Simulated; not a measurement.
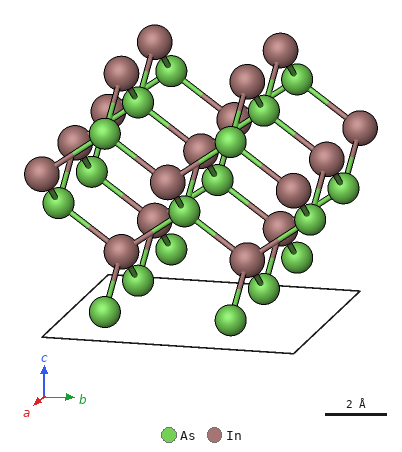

Starting structure of a slab of composition InAs (cut from the F-43m phase). Style: ball-and-stick. Shown: the 2 × 2 repeat of the cell, outlined in the plane, without the vacuum, slightly off an axis.

Case: clean slab, lower half held. The slab is the (1 0 0) face of InAs. 3 atoms are held fixed.

The calculation used an electronic-structure code, DFT PBEsol, scalar-relativistic, plane waves, PAW.

The input:
```yaml
crystal:
  lattice:
    - [4.3044884341, 0.0, 0.0]
    - [0.0, 4.3044884341, 0.0]
    - [0.0, 0.0, 24.6093324032]
  atoms:
    - { symbol: As, position: [0.0, 0.5, 0.3453974233] }
    - { symbol: In, position: [0.5, 0.5, 0.407238454] }
    - { symbol: As, position: [0.5, 0.0, 0.4690794847] }
    - { symbol: In, position: [0.0, 0.0, 0.5309205153] }
    - { symbol: As, position: [0.0, 0.5, 0.592761546] }
    - { symbol: In, position: [0.5, 0.5, 0.6546025767] }
basis:
  ecutwfc: 420
kpoints:
  mp_grid: { grid: [7, 7, 1] }
hamiltonian:
  xc: pbesol
scf:
  occupations: { method: gaussian, width: 0.1 }
output:
  forces: true
  eigenvalues: true
  write_density: true
  write_potential: true
  elf: true
  volumetric_format: npy
relax:
  adjacent_minimum: "off"
  f_tol: 0.03
  max_steps: 70
  constraints: [{ sites: [0, 1, 2] }]
efield:
  axis: 3
  dipole_correction: true
  ramp_width: 0.04
```

Command:
```bash
dft run input.yaml --threads 2 --pin off --max-ram 5120MiB --backend cpu --events-out ev --progress --plain --runs-dir out
```

Question: What does the optimiser find from here?

Answer: The largest move is that of In6, 0.055 Å along the normal (+c). As stays in place. The lattice vectors keep their values. Among the contacts that change: As5–In6 2.636 → 2.668 Å, In4–As5 2.636 → 2.660 Å, As3–In4 2.636 → 2.612 Å. Over 2 accepted moves (3 points after the start) the energy falls by 15.8 meV per cell of the calculation. The largest force component left free by the constraints goes from 0.41 to 0.0098 eV/Å. 1 step only repeated the SCF at the same geometry.

The end point in the same view:

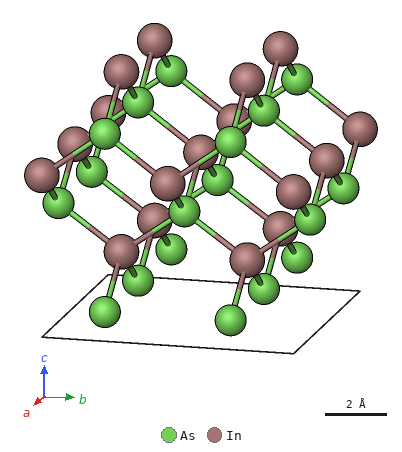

Cost: a run of the PBEsol relaxation behind this (6 atoms in its input) took 2.5 min of wall time on 2 threads of Arm Neoverse N1, with a peak memory of 0.77 GiB. The host was shared, so the time is rough. The program was a development build.
